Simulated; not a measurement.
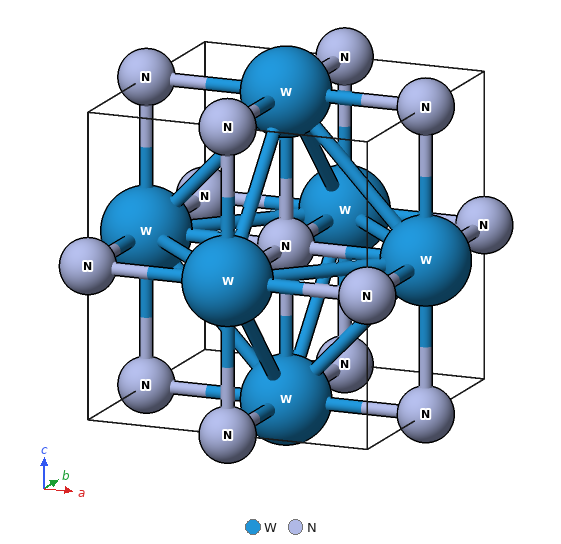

Ball-and-stick drawing of the structure, looking slightly off an axis. The simulation cell is drawn as a box.

The input file of the run:
```yaml
crystal:
  lattice:
    - [4.1798687717, 0.0, 0.0]
    - [0.0, 4.1798687717, 0.0]
    - [0.0, 0.0, 4.3888622103]
  atoms:
    - { symbol: W, position: [0.5, 0.5, 0.0] }
    - { symbol: W, position: [0.0, 0.5, 0.5] }
    - { symbol: W, position: [0.5, 0.0, 0.5] }
    - { symbol: "N", position: [0.5, 0.5, 0.5] }
    - { symbol: "N", position: [0.5, 0.0, 0.0] }
    - { symbol: "N", position: [0.0, 0.5, 0.0] }
    - { symbol: "N", position: [0.0, 0.0, 0.5] }
basis:
  ecutwfc: 420
kpoints:
  mp_grid: { grid: [10, 10, 10] }
hamiltonian:
  xc: pbesol
scf:
  occupations: { method: gaussian, width: 0.15 }
output:
  forces: true
  stress: true
  eigenvalues: true
  write_density: true
  write_potential: true
  elf: true
  volumetric_format: npy
```
Run as:
```sh
dft run input.yaml --threads 2 --pin off --max-ram 5120MiB --backend cpu --events-out ev --progress --plain --runs-dir out
```

Results below were computed with an electronic-structure code, DFT PBEsol, scalar-relativistic, plane waves, PAW; the settings were plane-wave cutoff 420 eV, Brillouin-zone sampling on a 10×10×10 mesh, Gaussian smearing of 0.15 eV, no spin polarisation.

Question: Metal or not?

Answer: No gap: in this calculation bands cross the Fermi level.

Question: How far is the cell from zero pressure?

Answer: The computed pressure is -14.7 GPa (stretched: it would shrink). The stress isn't hydrostatic: its largest component is 28.3 GPa in size.

The cell started as a structure as deposited in the Crystallography Open Database. The cell was then strained or its atoms displaced on purpose. The program was used for an electronic-structure calculation on it.

At this level of theory the run's own cell isn't at rest (stretched, at -15 GPa), so its distances can differ from those at equilibrium, the more so the softer the solid.

Timing: the PBEsol single point behind this (7 atoms in its input) took 5 s of wall time on 2 threads of AMD EPYC 9R45 (Zen 5), with a peak memory of 0.6 GiB. The host was shared, so the time is rough. The program was a development build.
